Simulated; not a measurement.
# SnS2: a jump into a vacancy on the S sites, part 2 of 4

The task, for SnS2: estimate the barrier for vacancy migration on the S sites.

DFT PBEsol, scalar-relativistic, plane waves, PAW.

### 4 The atom set half-way, relaxed in that symmetry

input.yaml reads:

```yaml
crystal:
  lattice:
    - [3.6512249347, -6.3241070968, 0.0]
    - [-7.3024498695, 1.0e-10, 0.0]
    - [0.0, 0.0, -12.1616564084]
  atoms:
    - { symbol: Sn, position: [0.1666666667, 0.3333333333, 0.3749804198] }
    - { symbol: Sn, position: [0.6666666667, 0.3333333333, 0.3749804198] }
    - { symbol: Sn, position: [0.1666666667, 0.8333333333, 0.3749804198] }
    - { symbol: Sn, position: [0.6666666667, 0.8333333333, 0.3749804198] }
    - { symbol: Sn, position: [0.3333333333, 0.1666666667, 0.8749804198] }
    - { symbol: Sn, position: [0.8333333333, 0.1666666667, 0.8749804198] }
    - { symbol: Sn, position: [0.3333333333, 0.6666666667, 0.8749804198] }
    - { symbol: Sn, position: [0.8333333333, 0.6666666667, 0.8749804198] }
    - { symbol: S, position: [0.3333333333, 0.1666666667, 0.2538302146] }
    - { symbol: S, position: [0.8333333333, 0.1666666667, 0.2538302146] }
    - { symbol: S, position: [0.3333333333, 0.6666666667, 0.2538302146] }
    - { symbol: S, position: [0.8333333333, 0.6666666667, 0.2538302146] }
    - { symbol: S, position: [0.0833333333, 0.1666666667, 0.8750087901] }
    - { symbol: S, position: [0.6666666667, 0.3333333333, 0.7538302146] }
    - { symbol: S, position: [0.1666666667, 0.8333333333, 0.7538302146] }
    - { symbol: S, position: [0.6666666667, 0.8333333333, 0.7538302146] }
    - { symbol: S, position: [0.5, 0.0, 0.9961873656] }
    - { symbol: S, position: [0.0, 0.5, 0.9961873656] }
    - { symbol: S, position: [0.5, 0.5, 0.9961873656] }
    - { symbol: S, position: [0.5, 0.5, 0.4961873656] }
    - { symbol: S, position: [1.0, 0.5, 0.4961873656] }
    - { symbol: S, position: [0.5, 1.0, 0.4961873656] }
    - { symbol: S, position: [1.0, 1.0, 0.4961873656] }
total_charge: 2
basis:
  ecutwfc: 420
kpoints:
  mp_grid: { grid: [6, 6, 2] }
hamiltonian:
  xc: pbesol
scf:
  occupations: { method: gaussian, width: 0.05 }
output:
  forces: true
  stress: true
  eigenvalues: true
  write_density: true
  write_potential: true
  elf: true
  volumetric_format: npy
relax:
  adjacent_minimum: "off"
  f_tol: 0.02
  max_steps: 60
  escape_saddle: false
```

On the command line:

```console
dft run input.yaml --threads 4 --pin off --max-ram 9216MiB --backend cpu --events-out ev --progress --plain --runs-dir out
```

Output:

```text
Warning: output.stress: scf.convergence.dr2_threshold = 1e-7 eV (the SCF's general default) is looser than the 2.3e-9 eV advised for a printed stress (1e-10 eV for each atom of the cell: 23). What an SCF threshold leaves in a stress goes as its square root, and in the free energy as the threshold itself, and one threshold admits the most on a small cell: of the crystals measured, under no hybrid functional and no lock of the moments, on runs that ended without the residual-converged pass, on stresses that held no estimate of that error, the worst erred by over 100 MPa in a component at 1e-7 eV an atom and by under 5 at 1e-10. Every solve of this run answers to scf.convergence.dr2_threshold, and the tensor of one is reported: a single SCF on the reported geometry and on this run's grids (its basis.xc_grid and basis.ecutrho_ratio typed), with scf.convergence.dr2_threshold at 2.3e-9 eV or tighter, prints it and tightens no other solve. Else set scf.convergence.dr2_threshold to 2.3e-9 eV or tighter. The threshold is an SCF's pass mark: one that does not reach it within its budget of iterations ends unconverged, or closes short of it on a stop that the run arms, and scf.convergence.dr2_threshold's page says what that costs each kind of run
Warning: RAYON_NUM_THREADS=4 ignored (pool sized by the plan → 4); use --threads N
Engine: dft, x86_64-unknown-linux-gnu
Pseudopotentials: kind: paw
Pseudopotential: Sn, paw, valence charge 14, recommended cutoff 420 eV (normal), Sn.paw
Pseudopotential: S, paw, valence charge 6, recommended cutoff 420 eV (normal), S.paw
Functional definition: PBEsol
  exchange = pbesol_x
  correlation = pbesol_c
Crystal: 23 atoms, lattice volume = 561.643 Å³
Basis set: ecut = 420 eV, 10937 PW (Γ), exchange–correlation on 100×100×180 points (8 copies of the dense FFT grid, shifted against one another)
Bands: 123, of which v1, the nominal top of the filled ones, is band 100 counted from 1 (99 counted from 0)
Symmetry: 2 space group operations
Space group: Cm (ITA 8), of the structure as read, at distance tolerance 8.3e-5 Å
k-points: 26 of 72 (time reversal used)
Non-local potential: Sn, projectors of the file, l = 0: 2, l = 1: 2, l = 2: 2, l = 3: 2
Non-local potential: S, projectors of the file, l = 0: 2, l = 1: 2, l = 2: 2
PAW form: soft (Blöchl's): semilocal exchange-correlation on the pseudo side does not see the compensation charge
PAW frozen core: Sn, regenerated for the run's functional, and the local potential with it (the file was generated under x = pbe(κ = 0.804, μ = 0.2195149727645171), c = pbe(β = 0.06672455060314922))
PAW frozen core: S, regenerated for the run's functional, and the local potential with it (the file was generated under x = pbe(κ = 0.804, μ = 0.2195149727645171), c = pbe(β = 0.06672455060314922))
PAW one-centre angular grid: Sn, 590 points (default); XC on 64 Gauss nodes
PAW one-centre angular grid: S, 110 points (default); XC on 64 Gauss nodes
Initial density: superposition of atomic densities (neutral atoms scaled as one to the charged cell's electrons: chi_scale 0, normalization atom), corrected by the library's trained network
Initial wavefunctions: pseudopotential atomic-orbital guess
Functional: x = pbesol(κ = 0.804, μ = 0.12345679012345678), c = pbesol(β = 0.046)
SCF iter   1: F=—  HF=-60884.094682 eV  |F-HF|=—  |Δ(HF+E_count)|=         —  Δρ=1.80e-2  dr2=6.25e0  ethr=1.77e-3  ⟨swp⟩=7.7  Hψ=16610  notcnv=0  defer=192
preconditioner: auto → Resta (q_TF=auto, 2.297 Å⁻¹)  ε∞=4.6  [insulator: Δε(μ)=0.550 eV  Ē_g=9.106 eV  σ=0.050 eV  W_gap=1.00  n_scr=122 (ndim 8)  ℏωp=17.2 eV  f_vac=0.081  D(μ)=0.00/eV (n_scr^D=0)  ε∞_Penn≈4.6]
SCF iter   2: F=—  HF=-60882.488271 eV  |F-HF|=—  |Δ(HF+E_count)|=    1.61e0  Δρ=5.93e-3  dr2=8.97e-1  ethr=1.77e-3  ⟨swp⟩=3.9  Hψ=6423  notcnv=0  defer=430
preconditioner: auto → LDOS  [insulator: Δε(μ)=0.086 eV  Ē_g=9.116 eV  σ=0.050 eV  W_gap=0.65  n_scr=122 (ndim 8)  ℏωp=17.2 eV  f_vac=0.080  D(μ)=0.98/eV (n_scr^D=2)  ε∞_Penn≈4.5  β→1.0]
SCF iter   3: F=—  HF=-60882.330882 eV  |F-HF|=—  |Δ(HF+E_count)|=   1.57e-1  Δρ=5.38e-3  dr2=1.49e0  ethr=4.48e-4  ⟨swp⟩=3.4  Hψ=4383  notcnv=0  defer=438
SCF iter   4: F=—  HF=-60882.231709 eV  |F-HF|=—  |Δ(HF+E_count)|=   9.92e-2  Δρ=1.52e-3  dr2=6.24e-2  ethr=4.48e-4  ⟨swp⟩=3.2  Hψ=3881  notcnv=0  defer=361
SCF iter   5: F=—  HF=-60882.227892 eV  |F-HF|=—  |Δ(HF+E_count)|=   3.82e-3  Δρ=5.18e-4  dr2=7.01e-3  ethr=3.12e-5  ⟨swp⟩=2.2  Hψ=3626  notcnv=0  defer=354
SCF iter   6: F=—  HF=-60882.226850 eV  |F-HF|=—  |Δ(HF+E_count)|=   1.04e-3  Δρ=1.95e-4  dr2=3.96e-4  ethr=3.51e-6  ⟨swp⟩=2.0  Hψ=5352  notcnv=0  defer=354
SCF iter   7: F=—  HF=-60882.226961 eV  |F-HF|=—  |Δ(HF+E_count)|=   1.12e-4  Δρ=1.05e-4  dr2=2.02e-4  ethr=1.98e-7  ⟨swp⟩=2.0  Hψ=5141  notcnv=0  defer=354
SCF iter   8: F=—  HF=-60882.226960 eV  |F-HF|=—  |Δ(HF+E_count)|=   9.42e-7  Δρ=4.45e-5  dr2=4.00e-5  ethr=1.01e-7  ⟨swp⟩=2.0  Hψ=4249  notcnv=0  defer=356
SCF iter   9: F=-60882.226953 eV  HF=-60882.226958 eV  |F-HF|=5.44e-6  |Δ(HF+E_count)|=   1.95e-6  Δρ=2.12e-5  dr2=7.43e-6  ethr=5.00e-9  ⟨swp⟩=23.3  Hψ=38527  notcnv=0
SCF 1 converged in 9 iterations: F = -60882.226953 eV  dr2 = 7.43e-6
relax step   1: F+E_penalty+E_count = -60882.22695294 eV  Δ(F+E_penalty+E_count) = +0.000e0 eV  max|allowed force component| = 2.018e1 eV/Å  Δτ_max = 0.0000 Å  (9 SCF iters, dr2 threshold 1.00e-5 eV, accepted)
[... from here on, the SCF cycles and remarks between the steps are left out ...]
relax step   2: F+E_penalty+E_count = -60888.24779227 eV  Δ(F+E_penalty+E_count) = -6.021e0 eV  max|allowed force component| = 7.106e0 eV/Å  Δτ_max = 0.1979 Å  (6 SCF iters, dr2 threshold 1.00e-4 eV, accepted)
relax step   3: F+E_penalty+E_count = -60890.39593429 eV  Δ(F+E_penalty+E_count) = -2.148e0 eV  max|allowed force component| = 1.122e0 eV/Å  Δτ_max = 0.1988 Å  (7 SCF iters, dr2 threshold 1.00e-4 eV, accepted)
relax step   4: F+E_penalty+E_count = -60890.54056604 eV  Δ(F+E_penalty+E_count) = -1.446e-1 eV  max|allowed force component| = 2.829e-1 eV/Å  Δτ_max = 0.2000 Å  (8 SCF iters, dr2 threshold 7.87e-5 eV, accepted)
relax step   5: F+E_penalty+E_count = -60890.60199960 eV  Δ(F+E_penalty+E_count) = -6.143e-2 eV  max|allowed force component| = 2.591e-1 eV/Å  Δτ_max = 0.1224 Å  (9 SCF iters, dr2 threshold 5.00e-6 eV, accepted)
relax step   6: F+E_penalty+E_count = -60890.73732587 eV  Δ(F+E_penalty+E_count) = -1.353e-1 eV  max|allowed force component| = 6.193e-1 eV/Å  Δτ_max = 0.2000 Å  (10 SCF iters, dr2 threshold 4.27e-6 eV, accepted)
relax step   7: F+E_penalty+E_count = -60890.93919934 eV  Δ(F+E_penalty+E_count) = -2.019e-1 eV  max|allowed force component| = 6.923e-1 eV/Å  Δτ_max = 0.1944 Å  (8 SCF iters, dr2 threshold 1.00e-4 eV, accepted)
relax step   8: F+E_penalty+E_count = -60891.15874607 eV  Δ(F+E_penalty+E_count) = -2.195e-1 eV  max|allowed force component| = 5.306e-1 eV/Å  Δτ_max = 0.1929 Å  (8 SCF iters, dr2 threshold 1.00e-4 eV, accepted)
relax step   9: F+E_penalty+E_count = -60891.42682384 eV  Δ(F+E_penalty+E_count) = -2.681e-1 eV  max|allowed force component| = 3.309e-1 eV/Å  Δτ_max = 0.2000 Å  (7 SCF iters, dr2 threshold 1.00e-4 eV, accepted)
relax step  10: F+E_penalty+E_count = -60891.50475329 eV  Δ(F+E_penalty+E_count) = -7.793e-2 eV  max|allowed force component| = 3.947e-1 eV/Å  Δτ_max = 0.2000 Å  (8 SCF iters, dr2 threshold 4.26e-5 eV, accepted)
relax step  11: F+E_penalty+E_count = -60891.55132686 eV  Δ(F+E_penalty+E_count) = -4.657e-2 eV  max|allowed force component| = 3.849e-1 eV/Å  Δτ_max = 0.1023 Å  (6 SCF iters, dr2 threshold 6.06e-5 eV, accepted)
relax step  12: F+E_penalty+E_count = -60891.71675473 eV  Δ(F+E_penalty+E_count) = -1.654e-1 eV  max|allowed force component| = 5.396e-1 eV/Å  Δτ_max = 0.1941 Å  (7 SCF iters, dr2 threshold 1.00e-4 eV, accepted)
relax step  13: F+E_penalty+E_count = -60892.02753682 eV  Δ(F+E_penalty+E_count) = -3.108e-1 eV  max|allowed force component| = 5.692e-1 eV/Å  Δτ_max = 0.1967 Å  (6 SCF iters, dr2 threshold 1.00e-4 eV, accepted)
relax step  14: F+E_penalty+E_count = -60892.35655764 eV  Δ(F+E_penalty+E_count) = -3.290e-1 eV  max|allowed force component| = 5.155e-1 eV/Å  Δτ_max = 0.1944 Å  (6 SCF iters, dr2 threshold 1.00e-4 eV, accepted)
relax step  15: F+E_penalty+E_count = -60892.61083147 eV  Δ(F+E_penalty+E_count) = -2.543e-1 eV  max|allowed force component| = 2.089e-1 eV/Å  Δτ_max = 0.1908 Å  (6 SCF iters, dr2 threshold 1.00e-4 eV, accepted)
relax step  16: F+E_penalty+E_count = -60892.67486636 eV  Δ(F+E_penalty+E_count) = -6.403e-2 eV  max|allowed force component| = 3.699e-2 eV/Å  Δτ_max = 0.2000 Å  (9 SCF iters, dr2 threshold 7.16e-6 eV, accepted)
relax step  17: F+E_penalty+E_count = -60892.68189030 eV  Δ(F+E_penalty+E_count) = -7.024e-3 eV  max|allowed force component| = 3.598e-2 eV/Å  Δτ_max = 0.0627 Å  (10 SCF iters, accepted)
relax step  18: F+E_penalty+E_count = -60892.68080177 eV  Δ(F+E_penalty+E_count) = +1.089e-3 eV  max|allowed force component| = 1.575e-1 eV/Å  Δτ_max = 0.1816 Å  (11 SCF iters, rejected (line search))
relax step  19: F+E_penalty+E_count = -60892.68843608 eV  Δ(F+E_penalty+E_count) = -6.546e-3 eV  max|allowed force component| = 7.359e-2 eV/Å  Δτ_max = 0.0885 Å  (10 SCF iters, accepted)
relax step  20: F+E_penalty+E_count = -60892.68927410 eV  Δ(F+E_penalty+E_count) = -8.380e-4 eV  max|allowed force component| = 1.510e-1 eV/Å  Δτ_max = 0.0969 Å  (8 SCF iters, dr2 threshold 5.13e-6 eV, accepted)
relax step  21: F+E_penalty+E_count = -60892.69586357 eV  Δ(F+E_penalty+E_count) = -6.589e-3 eV  max|allowed force component| = 8.450e-2 eV/Å  Δτ_max = 0.1462 Å  (8 SCF iters, dr2 threshold 2.28e-5 eV, accepted)
relax step  22: F+E_penalty+E_count = -60892.70684631 eV  Δ(F+E_penalty+E_count) = -1.098e-2 eV  max|allowed force component| = 1.411e-1 eV/Å  Δτ_max = 0.0811 Å  (8 SCF iters, dr2 threshold 2.24e-6 eV, accepted)
relax step  23: F+E_penalty+E_count = -60892.71055759 eV  Δ(F+E_penalty+E_count) = -3.711e-3 eV  max|allowed force component| = 5.292e-2 eV/Å  Δτ_max = 0.0534 Å  (6 SCF iters, dr2 threshold 6.23e-6 eV, accepted)
relax step  24: F+E_penalty+E_count = -60892.71137123 eV  Δ(F+E_penalty+E_count) = -8.136e-4 eV  max|allowed force component| = 7.164e-3 eV/Å  Δτ_max = 0.0191 Å  (8 SCF iters, accepted)
SCF converged after 8 iterations
Free energy (F): -60892.711371 eV
Harris-Foulkes:  -60892.711371 eV  (|F-HF|=2.57e-8)
Internal energy: -60892.708616 eV  (E = F + TS)
E sigma→0 (E₀):  -60892.709994 eV
Entropy (-TS):   -0.002755 eV (-0.120 meV/atom)
Fermi energy:    6.104693 eV
--- Per-component energies (eV) ---
  E_band       = -1140.919484
  E_kinetic    = 3067.417751
  E_local      = -14727.336593  (includes V_loc(G=0)·N_el)
  E_nonlocal   = 201.267140
  E_hartree    = 7670.121454
  E_xc         = -4438.736261
  E_vxc        = -2041.323464  (∫ρ·V_xc dr)
  E_paw        = -41326.902694  (= ΣΔE_a)
  E_vpaw       = -2981.185066  (= ΣTr[D̂ρ^β])
  E_aug_tail   = 0.000019  (compensation charges beyond the density's cutoff)
  E_ewald      = -11341.747390
  E_core_change = 3.207958  (= ΣΔE_core)
  E_smearing   = -0.002755  (= −TS)
  E_closure    = 0.000000  (closes the sum)
  E_deformation_potential = 24.919002  (in the stress; not in F)
  Σ components = -60892.711371   (vs F -60892.711371, Δ=0.00e0)
--- Forces (eV/Å), atoms counted from 1 ---
  atom   1  Sn    -0.00476151    -0.00274906     0.00663743
  atom   2  Sn     0.00364887     0.00210668     0.00002953
  atom   3  Sn     0.00465809    -0.00539642     0.00350487
  atom   4  Sn    -0.00234439     0.00673223     0.00350487
  atom   5  Sn    -0.00086053    -0.00011156     0.00153865
  atom   6  Sn    -0.00052688    -0.00068946     0.00153865
  atom   7  Sn    -0.00009735    -0.00005620     0.00187362
  atom   8  Sn     0.00018912     0.00010919    -0.00429262
  atom   9  S      0.00702290    -0.00126157     0.00258104
  atom  10  S      0.00241890     0.00671279     0.00258104
  atom  11  S     -0.00354273    -0.00204540     0.00081122
  atom  12  S      0.00189835     0.00109602    -0.00716601
  atom  13  S      0.00233561     0.00134847     0.00101037
  atom  14  S      0.00331375     0.00191319     0.00466239
  atom  15  S      0.00367797    -0.00323362    -0.00215679
  atom  16  S     -0.00096142     0.00480202    -0.00215679
  atom  17  S      0.00122412     0.00070675    -0.00067628
  atom  18  S     -0.00328407    -0.00443073    -0.00383697
  atom  19  S     -0.00547916    -0.00062872    -0.00383697
  atom  20  S     -0.00254493    -0.00319769    -0.00066668
  atom  21  S     -0.00404175    -0.00060513    -0.00066668
  atom  22  S     -0.00245862    -0.00141949    -0.00650764
  atom  23  S      0.00052190     0.00030132     0.00165445
  max |Σ_I F_I| component: 3.53e-5 eV/Å
--- Stress (GPa, compression-positive) ---
        1.123973       0.000360       0.010589
        0.000360       1.123558       0.006114
        0.010589       0.006114      -0.653647
  P = ⅓ Tr σ = 0.5313 GPa (5.313 kbar)
--- Band table (eV; the first three rows and the last of 26) ---
  k-point 0: bands = ["-16.0674", "-15.9876", "-15.9874", "-15.9646", "-15.9645", "-15.9418", "-15.9066", "-15.9063", "-15.8801", "-15.8611", "-15.8607", "-15.8458", "-15.8411", "-15.8219", "-15.8215", "-15.6795", "-15.6794", "-15.6152", "-15.6152", "-15.6101", "-14.6268", "-14.6267", "-14.6251", "-14.5457", "-14.5457", "-14.5095", "-14.5095", "-14.5092", "-14.5082", "-14.5074", "-14.5074", "-14.4938", "-14.4681", "-14.4681", "-14.4375", "-14.4374", "-14.4368", "-14.4347", "-14.4336", "-14.4335", "-8.7009", "-7.4580", "-6.9511", "-6.8854", "-6.8665", "-6.8661", "-6.2885", "-6.2859", "-5.6664", "-5.5898", "-5.5889", "-5.5557", "-5.0134", "-5.0122", "-4.9999", "-2.0986", "-1.8671", "-1.8667", "-0.7362", "-0.6803", "-0.6789", "-0.3907", "0.5007", "0.8362", "0.8370", "1.1969", "1.5879", "1.6408", "1.6415", "2.4355", "2.5955", "2.6881", "2.6888", "2.9268", "2.9272", "3.5582", "3.7171", "3.7185", "3.7816", "3.8169", "3.8177", "3.9826", "4.1653", "4.1667", "4.5359", "4.5368", "4.5479", "4.6333", "4.6339", "5.2783", "5.4817", "5.4823", "5.5582", "5.5797", "5.5826", "5.7904", "5.7908", "5.8002", "5.9655", "5.9656", "6.0220", "6.4228", "6.4258", "6.6389", "7.4444", "7.6555", "7.6556", "8.0350", "8.7679", "8.9182", "9.5686", "9.5704", "9.8637", "9.9443", "9.9451", "10.4667", "10.4684", "10.6429", "10.7522", "10.9569", "10.9571", "11.5103", "11.5136"]
[... 3 lines left out ...]
--- Relaxed structure (24 steps of the walk, 23 accepted, 0 SCFs on fresh bases) ---
  F+E_penalty+E_count = -60892.71137123 eV   max|allowed force component| = 7.164e-3 eV/Å
  atoms:
    - { symbol: Sn, position: [0.1702879957065738, 0.34057599141314754, 0.35680091900361455] }
    - { symbol: Sn, position: [0.6695632035699636, 0.339126407139927, 0.3539192491359985] }
    - { symbol: Sn, position: [0.17183327890833472, 0.8414294445537134, 0.35399106895664995] }
    - { symbol: Sn, position: [0.6695961656453785, 0.8414294445537134, 0.35399106895664995] }
    - { symbol: Sn, position: [0.34880801429366654, 0.16185948357935143, 0.8952043787702209] }
    - { symbol: Sn, position: [0.8130514692856847, 0.16185948357935154, 0.8952043787702209] }
    - { symbol: Sn, position: [0.34884568070036515, 0.6976913614007303, 0.8951057621087811] }
    - { symbol: Sn, position: [0.8369404736612089, 0.6738809473224173, 0.8772466076685603] }
    - { symbol: S, position: [0.33596206438074255, 0.17508205928435755, 0.23320339968977136] }
    - { symbol: S, position: [0.8391199949036152, 0.17508205928435774, 0.23320339968977136] }
    - { symbol: S, position: [0.33596579608407184, 0.6719315921681437, 0.23323139878127477] }
    - { symbol: S, position: [0.8370608370646597, 0.67412167412932, 0.2293113129123821] }
    - { symbol: S, position: [0.006118692004058612, 0.012237384008117344, 1.0020766015725981] }
    - { symbol: S, position: [0.6665100538136454, 0.3330201076272903, 0.7624658035689094] }
    - { symbol: S, position: [0.17775834692955383, 0.8444414510624468, 0.7623514990113737] }
    - { symbol: S, position: [0.6666831041328933, 0.8444414510624472, 0.7623514990113737] }
    - { symbol: S, position: [0.5035427612655774, 0.00708552253115502, 1.0238154026813302] }
    - { symbol: S, position: [0.0060945674359618625, 0.5045733321891066, 1.0019426641738973] }
    - { symbol: S, position: [0.49847876475314473, 0.5045733321891067, 1.0019426641738973] }
    - { symbol: S, position: [0.5065077539172684, 0.508635361179471, 0.4742556386557957] }
    - { symbol: S, position: [1.0021276072622025, 0.508635361179471, 0.4742556386557957] }
    - { symbol: S, position: [0.5036253599729146, 1.0072507199458296, 0.47478350087901844] }
    - { symbol: S, position: [1.0021846810085135, 1.0043693620170275, 0.4743213530721138] }
```

Run time: 13 min. Hardware: 4 threads of Intel Xeon 6975P-C (Granite Rapids), shared host; peak memory 2.6 GiB.

Step by step:

```csv
step,E - E(step 1) (eV/cell),largest force component (eV/Å)
1,0.0000,20.1813
2,-6.0208,7.1058
3,-8.1690,1.1219
4,-8.3136,0.2829
5,-8.3750,0.2591
6,-8.5104,0.6193
7,-8.7122,0.6923
8,-8.9318,0.5306
9,-9.1999,0.3309
10,-9.2778,0.3947
11,-9.3244,0.3849
12,-9.4898,0.5396
13,-9.8006,0.5692
14,-10.1296,0.5155
15,-10.3839,0.2089
16,-10.4479,0.0370
17,-10.4549,0.0360
18,-10.4538,0.1575
19,-10.4615,0.0736
20,-10.4623,0.1510
21,-10.4689,0.0845
22,-10.4799,0.1411
23,-10.4836,0.0529
24,-10.4844,0.0072
```

Step 1 is the start. Step 18 was tried and not accepted.

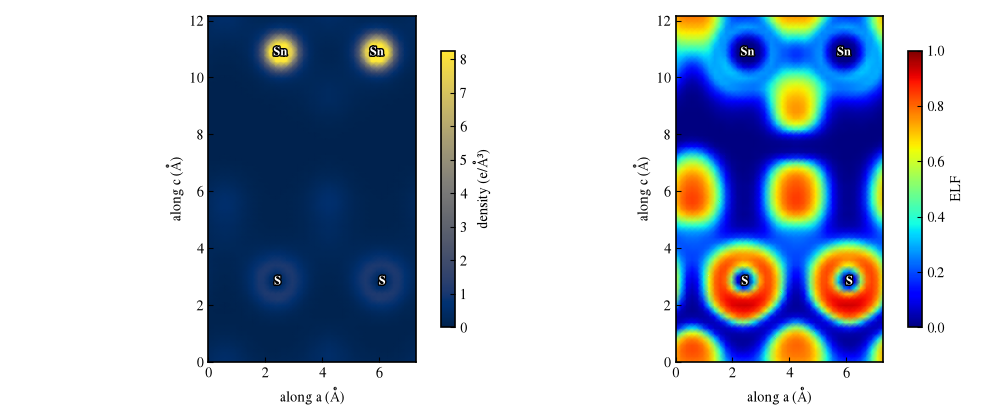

Density (left) and ELF (right) in a lattice plane of the grid's cell (edges 7.30 and 12.16 Å, at 0.162 of the third edge), which holds Sn and S. Only atoms in the plane are labelled; the density scale stops at 8.26 e/Å³. Both are smooth fields of the valence electrons: close to the nuclei they are not physical.

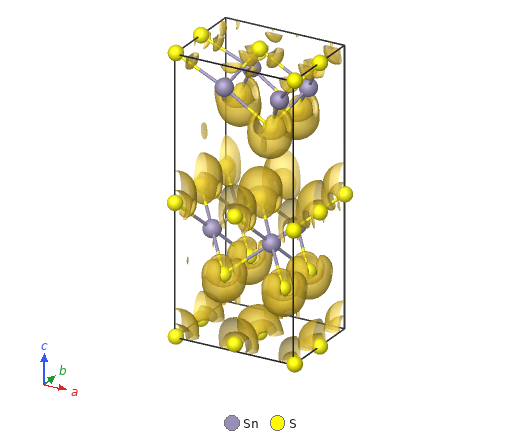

Surface of ELF = 0.83, drawn in one cell.

The highest ELF values outside the cores: 0.94 beside S, off the lines to its neighbours, 0.9 Å from S; 0.89 on the S–Sn line, 0.9 Å from S; 0.89 in the shell around S, 0.8 Å from S.

[end of part 2 of 4]
